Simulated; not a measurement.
Geometry relaxation of WSi6 (part 2 of 3)

The same run, continued: WSi6 (slab, 7 atoms in the cell); DFT PBEsol, scalar-relativistic, plane waves, PAW, spin-polarised; cutoff 420 eV, 9×9×1 k-mesh, Gaussian smearing of 0.05 eV, collinear spins. The structure derives from a Materials Project entry. The input holds or restrains some coordinates. It belongs to a series of runs on one base structure; here: W over the place (0/6, 2/6) of the surface cell, its height relaxed.

Geometry of the input (Å; fractional positions):
```
3.8249  0.0000  0.0000
-1.9124  3.3125  0.0000
0.0000  0.0000  26.1211
Si 0.6667  0.3333  0.3254
Si 0.3333  0.6667  0.3559
Si 0.3333  0.6667  0.4465
Si 0.6667  0.3333  0.4756
Si 0.6667  0.3333  0.5673
Si 0.3333  0.6667  0.5929
W  0.3333  1.0000  0.6856
```

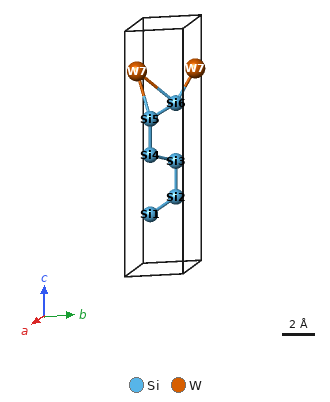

**Figure 1.** The geometry at step 2 of the log (ball-and-stick view of the cell of the calculation, with the vacuum cut short, seen slightly off an axis; atoms are numbered from 1 in the order of the input).

## The program's output, continued
```
SCF iter   1: F=—  HF=-13978.449505 eV  |F-HF|=—  |Δ(HF+E_count)|=         —  Δρ=1.78e-2 (↑1.78e-2 ↓1.45e-2)  dr2=2.57e1  dr2_m=9.98e-2  M=3.907 μB ∫|m|=4.031 μB  β_m=1.00  ethr=3.10e-3  p=0.000 e·Å  D=2.01e-7 V/Å  ΔV_dip=-0.00 eV  dr2_dipole=1.33e1  V_vac-E_F(+/−)=6.12/6.12 eV  ⟨swp⟩=10.0  Hψ=14683  notcnv=0
Mixer restart at iter 1: flushing history
efield: sawtooth ramp at fractional position 0.9855 (placed from the atoms, in the widest stretch of the axis that holds none; the zero of the levels goes with the place), width 0.0400; the density the first Hamiltonian is built on has a dipole p = 0.000 e·Å; the dipole correction subtracts the counter field D = 2.01e-7 V/Å, which shifts the + side's vacuum level by -0.00 eV against the − side's; the planar-averaged density in the ramp window peaks in size at 9.2e-7 e/Å³
preconditioner: auto → LDOS  [metal: Δε(μ)=0.007 eV  Ē_g=6.873 eV  σ=0.050 eV  W_gap=0.08  n_scr=20 (ndim 8)  ℏωp=11.2 eV  f_vac=0.470  D(μ)=3.99/eV (n_scr^D=12)]
spin=Collinear: LDOS preconditioning applied to the charge; magnetization (m = ρ↑ − ρ↓) channel mixes plain (no charge-response kernel on spin).
SCF iter   2: F=—  HF=-13977.721876 eV  |F-HF|=—  |Δ(HF+E_count)|=   7.28e-1  Δρ=1.06e-2 (↑1.04e-2 ↓1.06e-2)  dr2=1.00e1  dr2_m=3.85e-3  M=3.736 μB ∫|m|=4.127 μB  β_m=0.53  ethr=3.10e-3  p=0.036 e·Å  D=1.95e-2 V/Å  ΔV_dip=-0.51 eV  dr2_dipole=4.40e0  V_vac-E_F(+/−)=5.42/5.93 eV  ⟨swp⟩=2.1  Hψ=3334  notcnv=0  defer=207
density mixer auto → msr1: a metal under ldos (density of states about μ 1.02 of a free-electron gas's, 20 screened modes)
SCF iter   3: F=—  HF=-13977.183858 eV  |F-HF|=—  |Δ(HF+E_count)|=   5.38e-1  Δρ=4.55e-3 (↑4.55e-3 ↓4.41e-3)  dr2=3.78e-1  dr2_m=4.56e-2  M=3.332 μB ∫|m|=4.236 μB  β_m=0.73  ethr=3.10e-3  p=0.088 e·Å  D=4.81e-2 V/Å  ΔV_dip=-1.26 eV  dr2_dipole=1.73e-1  V_vac-E_F(+/−)=4.15/5.41 eV  ⟨swp⟩=3.7  Hψ=4135  notcnv=0  defer=276
SCF iter   4: F=—  HF=-13977.293394 eV  |F-HF|=—  |Δ(HF+E_count)|=   1.10e-1  Δρ=2.18e-3 (↑2.18e-3 ↓1.64e-3)  dr2=1.96e-1  dr2_m=6.63e-3  M=3.013 μB ∫|m|=4.329 μB  β_m=0.70  ethr=9.94e-4  p=0.056 e·Å  D=3.09e-2 V/Å  ΔV_dip=-0.81 eV  dr2_dipole=3.40e-2  V_vac-E_F(+/−)=4.42/5.23 eV  ⟨swp⟩=2.8  Hψ=3951  notcnv=0  defer=237
SCF iter   5: F=—  HF=-13977.308096 eV  |F-HF|=—  |Δ(HF+E_count)|=         —  Δρ=1.80e-3 (↑1.80e-3 ↓1.29e-3)  dr2=9.83e-2  dr2_m=5.85e-3  M=2.806 μB ∫|m|=4.388 μB  β_m=0.70  ethr=5.15e-4  p=0.055 e·Å  D=3.01e-2 V/Å  ΔV_dip=-0.79 eV  dr2_dipole=6.07e-2  V_vac-E_F(+/−)=4.29/5.08 eV  ⟨swp⟩=2.1  Hψ=2820  notcnv=0  defer=239
SCF iter   6: F=—  HF=-13977.316027 eV  |F-HF|=—  |Δ(HF+E_count)|=   7.93e-3  Δρ=1.02e-3 (↑1.02e-3 ↓8.83e-4)  dr2=2.74e-2  dr2_m=2.42e-3  M=2.725 μB ∫|m|=4.378 μB  β_m=0.85  ethr=2.59e-4  p=0.042 e·Å  D=2.31e-2 V/Å  ΔV_dip=-0.60 eV  dr2_dipole=2.02e-2  V_vac-E_F(+/−)=4.27/4.88 eV  ⟨swp⟩=2.1  Hψ=2819  notcnv=0  defer=239
SCF iter   7: F=—  HF=-13977.322045 eV  |F-HF|=—  |Δ(HF+E_count)|=   6.02e-3  Δρ=4.51e-4 (↑4.47e-4 ↓4.51e-4)  dr2=6.61e-3  dr2_m=4.26e-4  M=2.647 μB ∫|m|=4.358 μB  β_m=0.76  ethr=7.22e-5  p=0.035 e·Å  D=1.91e-2 V/Å  ΔV_dip=-0.50 eV  dr2_dipole=3.49e-3  V_vac-E_F(+/−)=4.27/4.76 eV  ⟨swp⟩=2.7  Hψ=3566  notcnv=0  defer=230
SCF iter   8: F=—  HF=-13977.321952 eV  |F-HF|=—  |Δ(HF+E_count)|=   9.27e-5  Δρ=2.08e-4 (↑1.99e-4 ↓2.08e-4)  dr2=9.10e-4  dr2_m=9.35e-5  M=2.624 μB ∫|m|=4.350 μB  β_m=0.76  ethr=1.74e-5  p=0.030 e·Å  D=1.66e-2 V/Å  ΔV_dip=-0.43 eV  dr2_dipole=2.29e-4  V_vac-E_F(+/−)=4.27/4.71 eV  ⟨swp⟩=2.0  Hψ=3071  notcnv=0  defer=231
SCF iter   9: F=—  HF=-13977.321951 eV  |F-HF|=—  |Δ(HF+E_count)|=   8.38e-7  Δρ=1.05e-4 (↑1.05e-4 ↓8.10e-5)  dr2=1.97e-4  dr2_m=2.00e-5  M=2.621 μB ∫|m|=4.343 μB  β_m=0.72  ethr=2.39e-6  p=0.030 e·Å  D=1.66e-2 V/Å  ΔV_dip=-0.43 eV  dr2_dipole=2.95e-6  V_vac-E_F(+/−)=4.28/4.71 eV  ⟨swp⟩=2.0  Hψ=3264  notcnv=0  defer=231
SCF iter  10: F=—  HF=-13977.321967 eV  |F-HF|=—  |Δ(HF+E_count)|=   1.61e-5  Δρ=4.67e-5 (↑4.67e-5 ↓3.51e-5)  dr2=2.80e-5  dr2_m=3.73e-6  M=2.621 μB ∫|m|=4.340 μB  β_m=0.67  ethr=5.19e-7  p=0.031 e·Å  D=1.68e-2 V/Å  ΔV_dip=-0.44 eV  dr2_dipole=2.78e-6  V_vac-E_F(+/−)=4.28/4.72 eV  ⟨swp⟩=2.0  Hψ=3199  notcnv=0  defer=231
SCF iter  11: F=—  HF=-13977.321971 eV  |F-HF|=—  |Δ(HF+E_count)|=   3.57e-6  Δρ=2.01e-5 (↑2.01e-5 ↓1.39e-5)  dr2=1.04e-5  dr2_m=6.77e-7  M=2.621 μB ∫|m|=4.339 μB  β_m=0.77  ethr=7.37e-8  p=0.031 e·Å  D=1.68e-2 V/Å  ΔV_dip=-0.44 eV  dr2_dipole=6.30e-6  V_vac-E_F(+/−)=4.28/4.72 eV  ⟨swp⟩=2.1  Hψ=3429  notcnv=0  defer=231
SCF iter  12: F=-13977.321968 eV  HF=-13977.321973 eV  |F-HF|=4.64e-6  |Δ(HF+E_count)|=   1.93e-6  Δρ=1.10e-5 (↑1.10e-5 ↓5.71e-6)  dr2=3.83e-6  dr2_m=1.37e-7  M=2.620 μB ∫|m|=4.338 μB  ethr=2.63e-8  p=0.031 e·Å  D=1.69e-2 V/Å  ΔV_dip=-0.44 eV  dr2_dipole=1.18e-6  V_vac-E_F(+/−)=4.28/4.72 eV  ⟨swp⟩=24.3  Hψ=22965  notcnv=0
SCF 1 converged in 12 iterations: F = -13977.321968 eV  dr2 = 3.83e-6
  greatest PAW one-centre occupation: 1.000 electrons in one spin orbital (limit 2), on the W atom at site 6 (counted from 0), in its partial waves of l = 0
relax step   1: F+E_penalty+E_count = -13977.32196830 eV  Δ(F+E_penalty+E_count) = +0.000e0 eV  max|allowed force component| = 1.570e0 eV/Å  Δτ_max = 0.0000 Å  (12 SCF iters, dr2 threshold 1.00e-5 eV, accepted)
Initial density: handed on by an earlier stage of this run
Starting moments: Σ|m| = 4 μB on 1 of 7 sites; this step starts from the density that it was given
Initial wavefunctions: those handed on with the density
iter 1 solved again at ethr=3.44e-4 eV; its pass at ethr=3.10e-3 eV (dr2=1.31e-1 eV) is discarded
SCF iter   1: F=—  HF=-13977.336161 eV  |F-HF|=—  |Δ(HF+E_count)|=         —  Δρ=1.26e-2 (↑1.26e-2 ↓1.14e-2)  dr2=9.74e-2  dr2_m=4.25e-1  M=2.542 μB ∫|m|=4.139 μB  β_m=1.00  ethr=3.44e-4  p=0.031 e·Å  D=1.69e-2 V/Å  ΔV_dip=-0.44 eV  dr2_dipole=1.27e-2  V_vac-E_F(+/−)=4.31/4.75 eV  ⟨swp⟩=1.5  Hψ=10007  notcnv=0  defer=262
efield: sawtooth ramp at fractional position 0.9855 (handed on by an earlier solve), width 0.0400; the density the first Hamiltonian is built on has a dipole p = 0.031 e·Å; the dipole correction subtracts the counter field D = 1.69e-2 V/Å, which shifts the + side's vacuum level by -0.44 eV against the − side's; the planar-averaged density in the ramp window peaks in size at 1.3e-6 e/Å³
preconditioner: auto → LDOS  [metal: Δε(μ)=0.037 eV  Ē_g=6.489 eV  σ=0.050 eV  W_gap=0.39  n_scr=20 (ndim 8)  ℏωp=11.2 eV  f_vac=0.486  D(μ)=2.36/eV (n_scr^D=8)]
spin=Collinear: LDOS preconditioning applied to the charge; magnetization (m = ρ↑ − ρ↓) channel mixes plain (no charge-response kernel on spin).
SCF iter   2: F=—  HF=-13977.591706 eV  |F-HF|=—  |Δ(HF+E_count)|=   2.56e-1  Δρ=1.94e-3 (↑1.94e-3 ↓1.40e-3)  dr2=3.89e-2  dr2_m=2.76e-3  M=2.534 μB ∫|m|=4.123 μB  β_m=1.00  ethr=2.56e-4  p=0.036 e·Å  D=1.97e-2 V/Å  ΔV_dip=-0.51 eV  dr2_dipole=8.18e-3  V_vac-E_F(+/−)=4.24/4.76 eV  ⟨swp⟩=3.4  Hψ=4615  notcnv=0  defer=266  κ⁻¹=1.0e0(r=1)
preconditioner: auto → Resta (q_TF=auto, 1.902 Å⁻¹)  ε∞=4.0  [insulator: Δε(μ)=0.060 eV  Ē_g=6.464 eV  σ=0.050 eV  W_gap=0.54  n_scr=20 (ndim 8)  ℏωp=11.2 eV  f_vac=0.486  D(μ)=1.82/eV (n_scr^D=8)  ε∞_Penn≈4.0  vacuum switching on, ρ_ref=3.0e-3 e/Å³]
spin=Collinear: Resta preconditioning applied to the charge; magnetization (m = ρ↑ − ρ↓) channel mixes plain (no charge-response kernel on spin).
density mixer auto → broyden: gapped, with many states about μ (density of states about μ 1.08 of a free-electron gas's, 20 screened modes)
SCF iter   3: F=—  HF=-13977.588639 eV  |F-HF|=—  |Δ(HF+E_count)|=   3.07e-3  Δρ=9.29e-4 (↑8.60e-4 ↓9.29e-4)  dr2=2.58e-2  dr2_m=1.49e-4  M=2.530 μB ∫|m|=4.148 μB  β_m=1.00  ethr=1.02e-4  p=0.049 e·Å  D=2.69e-2 V/Å  ΔV_dip=-0.70 eV  dr2_dipole=1.37e-2  V_vac-E_F(+/−)=4.13/4.84 eV  ⟨swp⟩=2.2  Hψ=2883  notcnv=0  defer=266  κ⁻¹=2.7e-1(r=2)
SCF iter   4: F=—  HF=-13977.587479 eV  |F-HF|=—  |Δ(HF+E_count)|=   1.16e-3  Δρ=7.67e-4 (↑7.00e-4 ↓7.67e-4)  dr2=6.08e-3  dr2_m=8.43e-5  M=2.547 μB ∫|m|=4.150 μB  β_m=1.00  ethr=6.79e-5  p=0.040 e·Å  D=2.20e-2 V/Å  ΔV_dip=-0.57 eV  dr2_dipole=9.65e-4  V_vac-E_F(+/−)=4.19/4.76 eV  ⟨swp⟩=1.2  Hψ=2482  notcnv=0  defer=255  κ⁻¹=1.4e-2(r=3)
SCF iter   5: F=—  HF=-13977.586676 eV  |F-HF|=—  |Δ(HF+E_count)|=   8.04e-4  Δρ=4.23e-4 (↑4.06e-4 ↓4.23e-4)  dr2=1.41e-3  dr2_m=5.17e-5  M=2.557 μB ∫|m|=4.175 μB  β_m=1.00  ethr=1.60e-5  p=0.041 e·Å  D=2.27e-2 V/Å  ΔV_dip=-0.59 eV  dr2_dipole=1.82e-4  V_vac-E_F(+/−)=4.19/4.79 eV  ⟨swp⟩=1.3  Hψ=2558  notcnv=0  defer=247  κ⁻¹=1.4e-3(r=4)
SCF iter   6: F=—  HF=-13977.587300 eV  |F-HF|=—  |Δ(HF+E_count)|=   6.24e-4  Δρ=1.35e-4 (↑1.35e-4 ↓1.35e-4)  dr2=2.68e-4  dr2_m=2.60e-6  M=2.566 μB ∫|m|=4.195 μB  β_m=1.00  ethr=3.71e-6  p=0.038 e·Å  D=2.10e-2 V/Å  ΔV_dip=-0.55 eV  dr2_dipole=5.64e-5  V_vac-E_F(+/−)=4.24/4.79 eV  ⟨swp⟩=2.5  Hψ=3541  notcnv=0  defer=247  κ⁻¹=1.4e-4(r=5)
SCF iter   7: F=—  HF=-13977.587665 eV  |F-HF|=—  |Δ(HF+E_count)|=   3.65e-4  Δρ=7.80e-5 (↑6.30e-5 ↓7.80e-5)  dr2=1.13e-4  dr2_m=8.13e-7  M=2.566 μB ∫|m|=4.195 μB  β_m=1.00  ethr=7.04e-7  p=0.037 e·Å  D=2.01e-2 V/Å  ΔV_dip=-0.53 eV  dr2_dipole=1.68e-5  V_vac-E_F(+/−)=4.26/4.79 eV  ⟨swp⟩=2.5  Hψ=3366  notcnv=0  defer=247  κ⁻¹=2.7e-5(r=6)
SCF iter   8: F=—  HF=-13977.587858 eV  |F-HF|=—  |Δ(HF+E_count)|=   1.93e-4  Δρ=5.16e-5 (↑3.47e-5 ↓5.16e-5)  dr2=4.44e-5  dr2_m=6.86e-7  M=2.566 μB ∫|m|=4.195 μB  β_m=1.00  ethr=2.96e-7  p=0.036 e·Å  D=1.96e-2 V/Å  ΔV_dip=-0.51 eV  dr2_dipole=5.22e-6  V_vac-E_F(+/−)=4.28/4.79 eV  ⟨swp⟩=2.1  Hψ=2803  notcnv=0  defer=247  κ⁻¹=1.3e-5(r=7)
SCF iter   9: F=-13977.587850 eV  HF=-13977.587949 eV  |F-HF|=9.95e-5  |Δ(HF+E_count)|=   9.17e-5  Δρ=5.58e-5 (↑5.58e-5 ↓1.74e-5)  dr2=7.46e-5  dr2_m=2.74e-6  M=2.567 μB ∫|m|=4.195 μB  ethr=1.17e-7  p=0.035 e·Å  D=1.91e-2 V/Å  ΔV_dip=-0.50 eV  dr2_dipole=3.42e-5  V_vac-E_F(+/−)=4.29/4.79 eV  ⟨swp⟩=20.8  Hψ=24572  notcnv=0
SCF 2 converged in 9 iterations: F = -13977.587850 eV  dr2 = 7.46e-5
relax step   2: F+E_penalty+E_count = -13977.58784997 eV  Δ(F+E_penalty+E_count) = -2.659e-1 eV  max|allowed force component| = 1.089e0 eV/Å  Δτ_max = 0.1950 Å  (9 SCF iters, dr2 threshold 1.00e-4 eV, accepted)
SCF iter   1: F=—  HF=-13977.508243 eV  |F-HF|=—  |Δ(HF+E_count)|=         —  Δρ=1.33e-2 (↑1.33e-2 ↓1.18e-2)  dr2=2.14e-1  dr2_m=4.54e-1  M=2.177 μB ∫|m|=3.741 μB  β_m=1.00  ethr=2.56e-3  p=0.035 e·Å  D=1.91e-2 V/Å  ΔV_dip=-0.50 eV  dr2_dipole=4.51e-2  V_vac-E_F(+/−)=4.34/4.84 eV  ⟨swp⟩=5.1  Hψ=7389  notcnv=0  defer=208
efield: sawtooth ramp at fractional position 0.9855 (handed on by an earlier solve), width 0.0400; the density the first Hamiltonian is built on has a dipole p = 0.035 e·Å; the dipole correction subtracts the counter field D = 1.91e-2 V/Å, which shifts the + side's vacuum level by -0.50 eV against the − side's; the planar-averaged density in the ramp window peaks in size at 1.1e-6 e/Å³
preconditioner: auto → LDOS  [metal: Δε(μ)=0.023 eV  Ē_g=6.548 eV  σ=0.050 eV  W_gap=0.25  n_scr=20 (ndim 8)  ℏωp=11.2 eV  f_vac=0.494  D(μ)=2.77/eV (n_scr^D=10)]
spin=Collinear: LDOS preconditioning applied to the charge; magnetization (m = ρ↑ − ρ↓) channel mixes plain (no charge-response kernel on spin).
SCF iter   2: F=—  HF=-13977.766339 eV  |F-HF|=—  |Δ(HF+E_count)|=   2.58e-1  Δρ=2.95e-3 (↑2.95e-3 ↓2.12e-3)  dr2=5.87e-2  dr2_m=8.28e-3  M=2.019 μB ∫|m|=3.571 μB  β_m=0.32  ethr=5.63e-4  p=0.042 e·Å  D=2.27e-2 V/Å  ΔV_dip=-0.59 eV  dr2_dipole=3.31e-3  V_vac-E_F(+/−)=4.28/4.87 eV  ⟨swp⟩=2.8  Hψ=5129  notcnv=0  defer=276
density mixer auto → msr1: a metal under ldos (density of states about μ 1.23 of a free-electron gas's, 20 screened modes)
SCF iter   3: F=—  HF=-13977.734064 eV  |F-HF|=—  |Δ(HF+E_count)|=   3.23e-2  Δρ=1.50e-3 (↑1.31e-3 ↓1.50e-3)  dr2=1.65e-2  dr2_m=2.30e-3  M=2.061 μB ∫|m|=3.610 μB  β_m=0.51  ethr=1.54e-4  p=0.044 e·Å  D=2.38e-2 V/Å  ΔV_dip=-0.62 eV  dr2_dipole=1.36e-3  V_vac-E_F(+/−)=4.26/4.89 eV  ⟨swp⟩=1.7  Hψ=2667  notcnv=0  defer=276
SCF iter   4: F=—  HF=-13977.726253 eV  |F-HF|=—  |Δ(HF+E_count)|=   7.81e-3  Δρ=8.15e-4 (↑7.31e-4 ↓8.15e-4)  dr2=1.46e-3  dr2_m=1.60e-3  M=2.182 μB ∫|m|=3.737 μB  β_m=0.76  ethr=4.35e-5  p=0.044 e·Å  D=2.42e-2 V/Å  ΔV_dip=-0.63 eV  dr2_dipole=9.04e-5  V_vac-E_F(+/−)=4.27/4.90 eV  ⟨swp⟩=2.5  Hψ=3475  notcnv=0  defer=276
SCF iter   5: F=—  HF=-13977.728240 eV  |F-HF|=—  |Δ(HF+E_count)|=   1.99e-3  Δρ=4.21e-4 (↑3.78e-4 ↓4.21e-4)  dr2=1.02e-3  dr2_m=4.49e-4  M=2.231 μB ∫|m|=3.791 μB  β_m=0.88  ethr=3.85e-6  p=0.042 e·Å  D=2.27e-2 V/Å  ΔV_dip=-0.59 eV  dr2_dipole=2.51e-4  V_vac-E_F(+/−)=4.30/4.90 eV  ⟨swp⟩=2.0  Hψ=3614  notcnv=0  defer=276
SCF iter   6: F=—  HF=-13977.728501 eV  |F-HF|=—  |Δ(HF+E_count)|=   2.61e-4  Δρ=7.80e-5 (↑7.00e-5 ↓7.80e-5)  dr2=2.31e-4  dr2_m=7.61e-6  M=2.258 μB ∫|m|=3.823 μB  β_m=0.82  ethr=2.69e-6  p=0.040 e·Å  D=2.21e-2 V/Å  ΔV_dip=-0.58 eV  dr2_dipole=7.37e-5  V_vac-E_F(+/−)=4.32/4.90 eV  ⟨swp⟩=2.1  Hψ=3291  notcnv=0  defer=276
SCF iter   7: F=—  HF=-13977.728499 eV  |F-HF|=—  |Δ(HF+E_count)|=   2.05e-6  Δρ=4.69e-5 (↑4.69e-5 ↓3.37e-5)  dr2=1.57e-4  dr2_m=2.23e-6  M=2.258 μB ∫|m|=3.824 μB  β_m=0.81  ethr=6.09e-7  p=0.040 e·Å  D=2.20e-2 V/Å  ΔV_dip=-0.57 eV  dr2_dipole=7.42e-5  V_vac-E_F(+/−)=4.32/4.90 eV  ⟨swp⟩=2.9  Hψ=3765  notcnv=0  defer=276
SCF iter   8: F=-13977.728482 eV  HF=-13977.728497 eV  |F-HF|=1.51e-5  |Δ(HF+E_count)|=   1.90e-6  Δρ=1.20e-5 (↑1.11e-5 ↓1.20e-5)  dr2=1.15e-5  dr2_m=1.92e-7  M=2.259 μB ∫|m|=3.825 μB  ethr=1.95e-7  p=0.040 e·Å  D=2.21e-2 V/Å  ΔV_dip=-0.58 eV  dr2_dipole=4.93e-6  V_vac-E_F(+/−)=4.32/4.90 eV  ⟨swp⟩=21.2  Hψ=23663  notcnv=0
SCF 3 converged in 8 iterations: F = -13977.728482 eV  dr2 = 1.15e-5
relax step   3: F+E_penalty+E_count = -13977.72848202 eV  Δ(F+E_penalty+E_count) = -1.406e-1 eV  max|allowed force component| = 3.446e-1 eV/Å  Δτ_max = 0.1950 Å  (8 SCF iters, dr2 threshold 7.41e-5 eV, accepted)
```

Timing: the PBEsol relaxation behind this (7 atoms in its input) took 6.7 min (wall time) on one thread of Arm Neoverse V2, with a peak memory of 0.96 GiB. Command: `dft run input.yaml --threads 1 --pin off --max-ram 2560MiB --backend cpu --events-out ev --progress --plain --runs-dir out`. The host was shared, and the program was a development build.
